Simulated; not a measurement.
**Geometry relaxation, with input and output: MoW (part 2 of 2)**

Continued. System: MoW (slab, 10 atoms in the cell). Method: DFT PBE, scalar-relativistic, plane waves, PAW, no spin polarisation; cutoff 420 eV, 13×7×1 k-mesh, Gaussian smearing of 0.1 eV. The structure derives from a Materials Project entry. It belongs to a series of runs on one base structure; here: (1 1 1) slab, atoms relaxed.

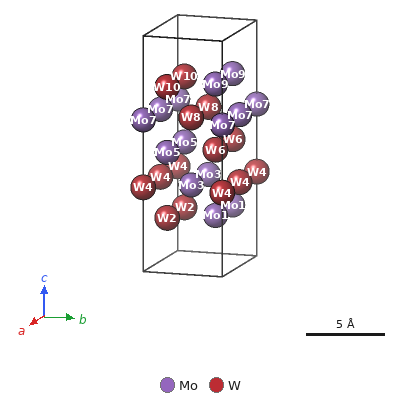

**Figure 1.** The geometry at step 3 of the log (spheres-only view of the 2 × 1 repeat of the cell, with the vacuum cut short, seen slightly off an axis; atoms are numbered from 1 in the order of the input).

```
WARN: The output density's exchange-correlation potential varies sharply where the density is thin. Do not read a vacuum level from v_tot or v_xc, or from such a field of the output density. On a cell that repeats whose density bears no net charge and no dipole along the vacuum's axis use v_es (v_loc + v_h of the components); under efield.dipole_correction with no amplitude use v_es + v_field, which holds any external_charges[].barrier, or the levels of the report's work_function block, which leave it out; under a non-zero efield.amplitude the vacuum is tilted and has no level; on a cell that repeats and bears such a dipole with no correction it is tilted too, and efield.dipole_correction with no amplitude gives each side of its ramp a level where efield: is served; in a cell that repeats whose density bears a net charge (total_charge, or a fill off its count) it is curved and has none; of a slab under crystal.periodic whose density bears no net charge use v_es, which has a level on each side, short of where the two are joined; of another it falls or rises all the way out and has none; of a slab beside external_charges read slab_vacuum_level instead, which it has where they leave it neutral. The grid or the basis barely resolves most such structure, and the values can differ between equally converged runs; as a rule a tighter scf.convergence.dr2_threshold does not remove it. Where the density itself ripples (under the LDA too) a higher basis.ecutwfc lessens it. The files hold the spikes' plane waves up to the density's cutoff. Files: v_tot_of_output_density and the like, and their columns of v_z.tsv (output.write_potential); v_xc_of_output_density and the like, and their columns of v_comp_z.tsv (output.write_potential_components). Measured: with its Gaussian average of σ = 0.25 Å subtracted twice, the exchange-correlation potential is over 0.1 eV at 1032 of the grid points where the equally averaged density (valence and model cores) is under 1e-3 e/Å³, and 0.811 eV at the most among them, at an averaged density of 6.3e-8 e/Å³. The input density's (outcome.potential() and, of a run that writes arrays, v_tot and v_xc) is over 0.1 eV, so measured, at 44 points of its own thin density, 0.126 eV at the most. See output.write_potential in the manual, Limitations
SCF converged after 7 iterations
Free energy (F): -76698.855078 eV
Harris-Foulkes:  -76698.855078 eV  (|F-HF|=3.25e-8)
Internal energy: -76698.819333 eV  (E = F + TS)
E sigma→0 (E₀):  -76698.837206 eV
Entropy (-TS):   -0.035745 eV (-3.574 meV/atom)
Fermi energy:    7.672215 eV
Dipole field:    D = -0.000002 V/Å  (p = -0.000004 e·Å, saw-weighted, corrected)
Work function:   Φ+ = 4.6434 eV   Φ− = 4.6433 eV
Levels:          The Fermi level and band energies are counted from a zero that moves with the ramp; work functions are not
--- Per-component energies (eV) ---
  E_band       = -2650.922624
  E_kinetic    = 4441.273672
  E_local      = -154516.314881  (includes V_loc(G=0)·N_el)
  E_nonlocal   = 720.610727
  E_hartree    = 75188.121186
  E_xc         = -2244.310740
  E_vxc        = -2328.536888  (∫ρ·V_xc dr)
  E_paw        = -58818.708093  (= ΣΔE_a)
  E_vpaw       = -1344.200190  (= ΣTr[D̂ρ^β])
  E_aug_tail   = -0.000094  (compensation charges beyond the density's cutoff)
  E_efield     = 0.000000  (sawtooth field / dipole correction)
  E_vefield    = 0.000000  (∫n·V_field dr)
  E_ewald      = 58530.508889
  E_smearing   = -0.035745  (= −TS)
  E_closure    = 0.000000  (closes the sum)
  Σ components = -76698.855078   (vs F -76698.855078, Δ=0.00e0)
--- Forces (eV/Å), atoms counted from 1 ---
  atom   1  Mo    -0.00509272     0.00242567    -0.00252196
  atom   2  W      0.00099615    -0.00438015    -0.00160375
  atom   3  Mo     0.00065971     0.00030662    -0.00709225
  atom   4  W      0.00327086     0.00287103    -0.00736689
  atom   5  Mo     0.00000512     0.00001243     0.00001310
  atom   6  W     -0.00000308    -0.00001022    -0.00000690
  atom   7  Mo    -0.00066264    -0.00027546     0.00709109
  atom   8  W     -0.00327779    -0.00291190     0.00736134
  atom   9  Mo     0.00509787    -0.00243179     0.00252196
  atom  10  W     -0.00099277     0.00438557     0.00160011
  max |Σ_I F_I| component: 8.20e-6 eV/Å
--- Band table (eV; the first three rows and the last of 46) ---
  k-point 0: bands = ["-66.3982", "-66.3795", "-66.3525", "-66.2272", "-66.2271", "-53.5293", "-53.5040", "-53.4390", "-53.2336", "-53.2334", "-31.0966", "-30.9395", "-30.8164", "-30.7474", "-30.6876", "-30.6350", "-30.5495", "-30.5347", "-30.3519", "-30.2939", "-30.2198", "-30.1981", "-30.1154", "-29.9557", "-29.9486", "-27.9146", "-27.7598", "-27.5442", "-27.5250", "-27.5084", "-27.4528", "-27.2906", "-27.2405", "-27.1665", "-27.1530", "-27.0991", "-27.0823", "-27.0057", "-26.7960", "-26.7932", "-0.5820", "0.3849", "1.5580", "1.8441", "2.0414", "2.3080", "2.4095", "2.9047", "3.1887", "3.7231", "4.2643", "4.2958", "4.4105", "4.6469", "4.7108", "4.7485", "4.9431", "5.3539", "6.0167", "6.0321", "6.1237", "6.3176", "6.4031", "6.4655", "6.4768", "6.5951", "6.7590", "7.2728", "7.4569", "7.8600", "8.3489", "8.6612", "8.9772", "9.0187", "9.0711", "9.1479", "9.1488", "9.1822", "9.1901", "9.3907", "9.4394", "9.4988", "9.5774", "9.6029"]
  k-point 1: bands = ["-66.3982", "-66.3795", "-66.3525", "-66.2272", "-66.2271", "-53.5295", "-53.5040", "-53.4390", "-53.2337", "-53.2335", "-31.0897", "-30.9345", "-30.8028", "-30.7414", "-30.6811", "-30.6400", "-30.5433", "-30.5244", "-30.3512", "-30.2927", "-30.2182", "-30.1971", "-30.1151", "-29.9553", "-29.9485", "-27.9274", "-27.7664", "-27.5636", "-27.5332", "-27.5025", "-27.4622", "-27.2920", "-27.2528", "-27.1719", "-27.1558", "-27.1011", "-27.0859", "-27.0072", "-26.7966", "-26.7937", "-0.4223", "0.5289", "1.6786", "1.9621", "2.1781", "2.3714", "2.5087", "2.9329", "3.2637", "3.7363", "4.3175", "4.3421", "4.4589", "4.6766", "4.7816", "4.8019", "5.0565", "5.3685", "5.8228", "5.9180", "6.0408", "6.2048", "6.2393", "6.3012", "6.5582", "6.6130", "6.8567", "7.0058", "7.5071", "7.7484", "7.9910", "8.2439", "8.5370", "8.8200", "8.9059", "9.0170", "9.1205", "9.1738", "9.2105", "9.3410", "9.4792", "9.5529", "9.6079", "9.6399"]
  k-point 2: bands = ["-66.3981", "-66.3795", "-66.3525", "-66.2272", "-66.2271", "-53.5301", "-53.5042", "-53.4391", "-53.2338", "-53.2336", "-31.0738", "-30.9237", "-30.7703", "-30.7280", "-30.6755", "-30.6417", "-30.5320", "-30.5008", "-30.3483", "-30.2901", "-30.2146", "-30.1949", "-30.1142", "-29.9544", "-29.9481", "-27.9555", "-27.7830", "-27.6030", "-27.5538", "-27.5092", "-27.4653", "-27.3001", "-27.2805", "-27.1821", "-27.1615", "-27.1059", "-27.0924", "-27.0100", "-26.7979", "-26.7947", "0.0187", "0.8914", "1.8538", "2.2204", "2.4854", "2.5155", "2.8460", "3.0602", "3.4729", "3.7732", "4.4325", "4.4777", "4.6060", "4.7246", "4.9303", "4.9613", "5.3684", "5.3791", "5.5051", "5.5618", "5.7523", "5.9176", "6.0588", "6.1151", "6.2751", "6.3814", "6.8611", "7.0995", "7.1353", "7.2183", "7.4610", "7.5879", "8.1799", "8.6828", "8.7329", "8.9026", "8.9700", "9.0600", "9.2379", "9.2693", "9.3689", "9.4749", "9.5576", "9.6564"]
  k-point 45: bands = ["-66.3353", "-66.3216", "-66.3014", "-66.1734", "-66.1734", "-53.4145", "-53.3982", "-53.3462", "-53.1354", "-53.1354", "-31.1328", "-31.0966", "-31.0774", "-30.8827", "-30.8713", "-30.6921", "-30.6666", "-30.6305", "-30.6192", "-30.5813", "-30.5446", "-30.4378", "-30.3992", "-30.2680", "-30.1874", "-28.0653", "-28.0117", "-27.9996", "-27.7568", "-27.7479", "-27.5683", "-27.5191", "-27.5090", "-27.4629", "-27.4306", "-27.3638", "-27.2276", "-27.2032", "-27.1020", "-27.0530", "2.6441", "2.7241", "2.9048", "3.0491", "3.1890", "3.2420", "3.3609", "3.4878", "3.5985", "3.8060", "4.2539", "4.3886", "4.4242", "4.4705", "4.5319", "4.6237", "4.7610", "4.9418", "5.1955", "5.3871", "5.4619", "5.6679", "5.7356", "6.0674", "6.1830", "6.6049", "6.6497", "7.3657", "7.8713", "8.0450", "8.1954", "8.4800", "8.6345", "8.6422", "9.0181", "9.1977", "9.3092", "9.3804", "9.5864", "9.7318", "9.8117", "10.0007", "10.2279", "10.4773"]
--- Relaxed structure (5 steps of the walk, 3 accepted, 0 SCFs on fresh bases) ---
  F+E_penalty+E_count = -76698.85507831 eV   max|allowed force component| = 7.366e-3 eV/Å
  atoms:
    - { symbol: Mo, position: [0.2513215214425331, 0.7502913040232844, 0.3161433311364468] }
    - { symbol: W, position: [0.7467073914722127, 0.25000130466024295, 0.31674848400090194] }
    - { symbol: Mo, position: [0.5006897441922786, 0.4997697500218464, 0.405956508982779] }
    - { symbol: W, position: [-0.0012724374314637688, 0.9991867370995956, 0.4061845528864872] }
    - { symbol: Mo, position: [0.7502750584950418, 0.24958080707761968, 0.49999998322133893] }
    - { symbol: W, position: [0.25027532869089697, 0.7495808599643314, 0.5000000154983019] }
    - { symbol: Mo, position: [-0.0001393620993135336, 0.9993918273112695, 0.5940435007290605] }
    - { symbol: W, position: [0.5018231206390775, 0.49997539445021805, 0.5938154262504538] }
    - { symbol: Mo, position: [0.249228615018687, 0.7488706903333214, 0.6838566906376337] }
    - { symbol: W, position: [0.7538426747800493, 0.24916036705827022, 0.683251506656596] }
```

Trajectory as extended XYZ (Å, eV, eV/Å), 5 frames, from step=1 to step=5
```
10
Lattice="2.7481 0.0000 0.0000 -0.9165 5.1801 0.0000 0.0000 0.0000 23.9738" Properties=species:S:1:pos:R:3:forces:R:3 step=1 energy=-76698.72351
Mo    0.0000    3.8843    7.5000    0.0178   0.0296   0.5302
W     1.8323    1.2943    7.5000   -0.0270  -0.0273   0.7644
Mo    0.9165    2.5886    9.7435    0.0302  -0.0191  -0.6322
W    -0.9158    5.1786    9.7435   -0.0279   0.0139  -0.6601
Mo    1.8331    1.2928   11.9869    0.0000   0.0000   0.0000
W     0.0008    3.8829   11.9869    0.0000  -0.0001   0.0000
Mo   -0.9150    5.1772   14.2304   -0.0302   0.0191   0.6322
W     0.9173    2.5871   14.2304    0.0279  -0.0139   0.6601
Mo    0.0015    3.8814   16.4738   -0.0178  -0.0296  -0.5302
W     1.8338    1.2914   16.4738    0.0270   0.0273  -0.7644
10
Lattice="2.7481 0.0000 0.0000 -0.9165 5.1801 0.0000 0.0000 0.0000 23.9738" Properties=species:S:1:pos:R:3:forces:R:3 step=2 energy=-76698.61783 accepted=F
Mo    0.0039    3.8858    7.6336    0.0014  -0.0515  -0.6158
W     1.8225    1.2918    7.6919   -0.0198   0.1118  -1.4006
Mo    0.9172    2.5899    9.7050    0.0054   0.1454   0.9780
W    -0.9180    5.1761    9.6999    0.0107  -0.2143   1.3430
Mo    1.8331    1.2928   11.9869    0.0000  -0.0001   0.0001
W     0.0008    3.8829   11.9869    0.0000   0.0001   0.0000
Mo   -0.9157    5.1759   14.2688   -0.0055  -0.1454  -0.9781
W     0.9195    2.5897   14.2739   -0.0107   0.2142  -1.3431
Mo   -0.0024    3.8800   16.3402   -0.0014   0.0515   0.6158
W     1.8437    1.2939   16.2819    0.0199  -0.1117   1.4006
10
Lattice="2.7481 0.0000 0.0000 -0.9165 5.1801 0.0000 0.0000 0.0000 23.9738" Properties=species:S:1:pos:R:3:forces:R:3 step=3 energy=-76698.84754
Mo    0.0009    3.8878    7.5831    0.0161  -0.0142  -0.1094
W     1.8279    1.2953    7.5950   -0.0330   0.0058  -0.1031
Mo    0.9278    2.5854    9.7198   -0.1227   0.0668   0.1859
W    -0.9286    5.1776    9.7278    0.1408  -0.0566   0.1737
Mo    1.8331    1.2928   11.9869    0.0000   0.0000   0.0000
W     0.0008    3.8829   11.9869    0.0000   0.0000   0.0000
Mo   -0.9263    5.1803   14.2540    0.1227  -0.0669  -0.1859
W     0.9301    2.5881   14.2460   -0.1408   0.0567  -0.1736
Mo    0.0006    3.8780   16.3907   -0.0161   0.0142   0.1094
W     1.8383    1.2904   16.3789    0.0330  -0.0058   0.1031
10
Lattice="2.7481 0.0000 0.0000 -0.9165 5.1801 0.0000 0.0000 0.0000 23.9738" Properties=species:S:1:pos:R:3:forces:R:3 step=4 energy=-76698.82194 accepted=F
Mo    0.0034    3.8772    7.5689   -0.0148   0.0791   0.1320
W     1.7987    1.2875    7.6131    0.1743   0.0519  -0.2177
Mo    0.9002    2.6016    9.7367    0.2433  -0.1346  -0.0417
W    -0.8848    5.1791    9.7361   -0.4614  -0.0384   0.0728
Mo    1.8331    1.2928   11.9869    0.0002   0.0000   0.0000
W     0.0008    3.8829   11.9869    0.0000   0.0000   0.0000
Mo   -0.8986    5.1642   14.2372   -0.2435   0.1346   0.0417
W     0.8864    2.5867   14.2377    0.4613   0.0382  -0.0728
Mo   -0.0018    3.8886   16.4049    0.0149  -0.0791  -0.1320
W     1.8674    1.2982   16.3607   -0.1742  -0.0519   0.2177
10
Lattice="2.7481 0.0000 0.0000 -0.9165 5.1801 0.0000 0.0000 0.0000 23.9738" Properties=species:S:1:pos:R:3:forces:R:3 step=5 energy=-76698.85508
Mo    0.0030    3.8866    7.5792   -0.0051   0.0024  -0.0025
W     1.8229    1.2950    7.5937    0.0010  -0.0044  -0.0016
Mo    0.9179    2.5888    9.7323    0.0007   0.0003  -0.0071
W    -0.9193    5.1759    9.7378    0.0033   0.0029  -0.0074
Mo    1.8331    1.2928   11.9869    0.0000   0.0000   0.0000
W     0.0008    3.8829   11.9869    0.0000   0.0000   0.0000
Mo   -0.9164    5.1769   14.2415   -0.0007  -0.0003   0.0071
W     0.9208    2.5899   14.2360   -0.0033  -0.0029   0.0074
Mo   -0.0015    3.8792   16.3947    0.0051  -0.0024   0.0025
W     1.8433    1.2907   16.3802   -0.0010   0.0044   0.0016
```

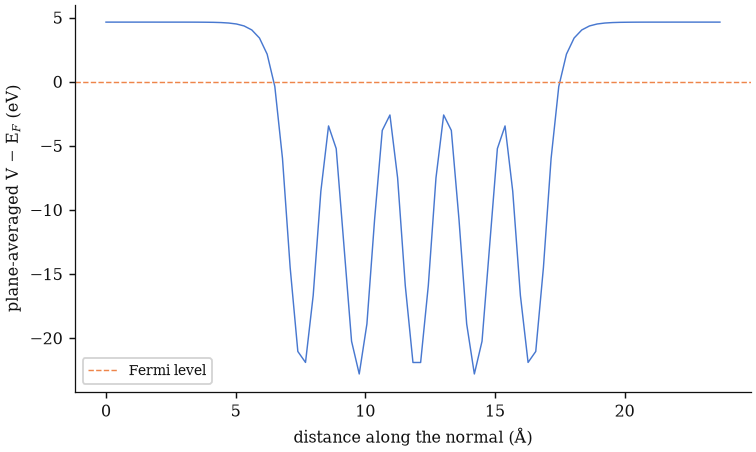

**Figure 2.** Plane average of the electrostatic potential energy of an electron across the cell, from the Fermi level. The vacuum level lies 4.64 eV above the Fermi level.

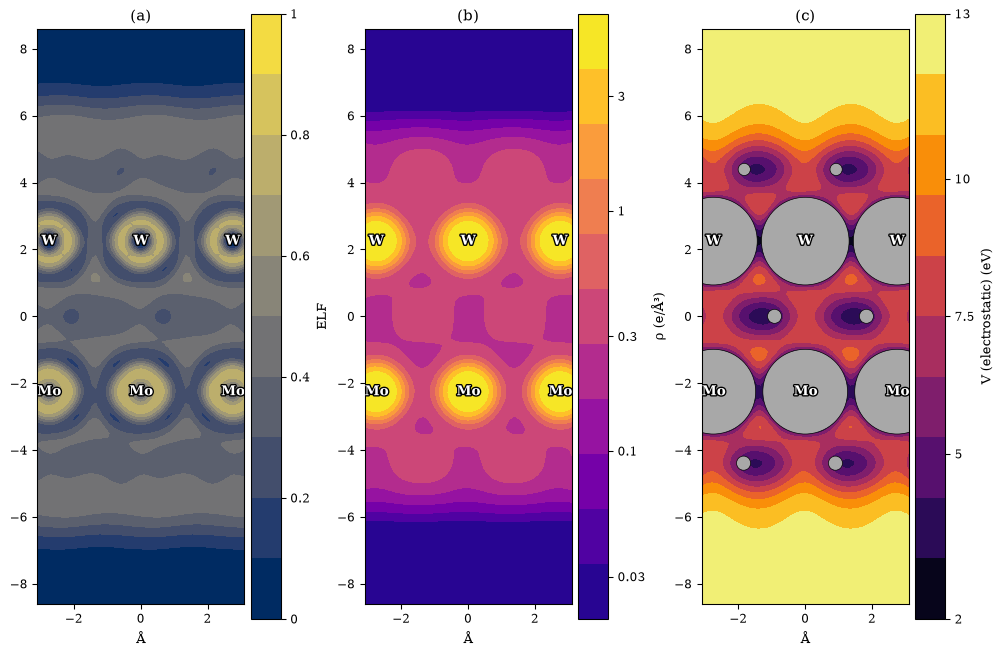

**Figure 3.** (a) ELF; (b) valence charge density (pseudo); (c) electrostatic potential energy of an electron on the (010) plane of the calculation cell, a cut from vacuum to vacuum. Grey discs, where drawn, cover atomic cores. Atoms in the plane: Mo and W. W–W (2.75 Å): the density is about 0.41 e/Å³ at the midpoint; the ELF is about 0.35 at the midpoint, which marks nearly free electrons, as in a simple metal. Mo–Mo (2.75 Å): the density is about 0.36 e/Å³ at the midpoint; the ELF is about 0.30 at the midpoint (no shared electron pair). The density dies away to nearly zero in the vacuum. The strong features right at Mo and W lie inside the PAW spheres (semicore, d or f shells) and say nothing about bonding. The fields are those of the smooth PAW valence density.

This output came from the following input.

Input
```yaml
crystal:
  lattice:
    - [2.7481066824, 0.0, 0.0]
    - [-0.9165423623, 5.1800740846, 0.0]
    - [0.0, 0.0, 23.973822075]
  atoms:
    - { symbol: Mo, position: [0.2500917218, 0.7498603014, 0.3128412306] }
    - { symbol: W, position: [0.7500917218, 0.2498603014, 0.3128412306] }
    - { symbol: Mo, position: [0.5001834437, 0.4997206028, 0.4064206153] }
    - { symbol: W, position: [0.0001834437, 0.9997206028, 0.4064206153] }
    - { symbol: Mo, position: [0.7502751655, 0.2495809042, 0.5] }
    - { symbol: W, position: [0.2502751655, 0.7495809042, 0.5] }
    - { symbol: Mo, position: [0.0003668874, 0.9994412056, 0.5935793847] }
    - { symbol: W, position: [0.5003668874, 0.4994412056, 0.5935793847] }
    - { symbol: Mo, position: [0.2504586092, 0.749301507, 0.6871587694] }
    - { symbol: W, position: [0.7504586092, 0.249301507, 0.6871587694] }
basis:
  ecutwfc: 420
kpoints:
  mp_grid: { grid: [13, 7, 1] }
hamiltonian:
  xc: pbe
scf:
  occupations: { method: gaussian, width: 0.1 }
output:
  forces: true
  eigenvalues: true
  write_density: true
  write_potential: true
  elf: true
  volumetric_format: npy
relax:
  adjacent_minimum: "off"
  f_tol: 0.02
  max_steps: 60
efield:
  axis: 3
  dipole_correction: true
  ramp_width: 0.04
```

Command:
```bash
dft run input.yaml --threads 1 --pin off --max-ram 3072MiB --backend cpu --events-out ev --progress --plain --runs-dir out
```

Key numbers

| quantity | value |
| --- | --- |
| outcome | converged |
| electrons treated | 140 |
| free energy | −76698.8551 eV |
| work function, top face | 4.64 eV |
| work function, bottom face | 4.64 eV |
| Fermi energy | 7.672 eV |
| gap on the k-point mesh | none (metallic) |
| final volume | 341.28 Å³ |
| work function (upper face) | 4.64 eV |
| largest force (length of the vector) at the end | 0.009 eV/Å |
| hardware | 1 thread of an x86-64 CPU, shared host |
| wall time | 8.7 min |
| peak memory | 1.3 GiB |

Remarks

Warnings of the run: the exchange-correlation potential is rough where the density is thin. Spin–orbit coupling is left out, which matters for W.
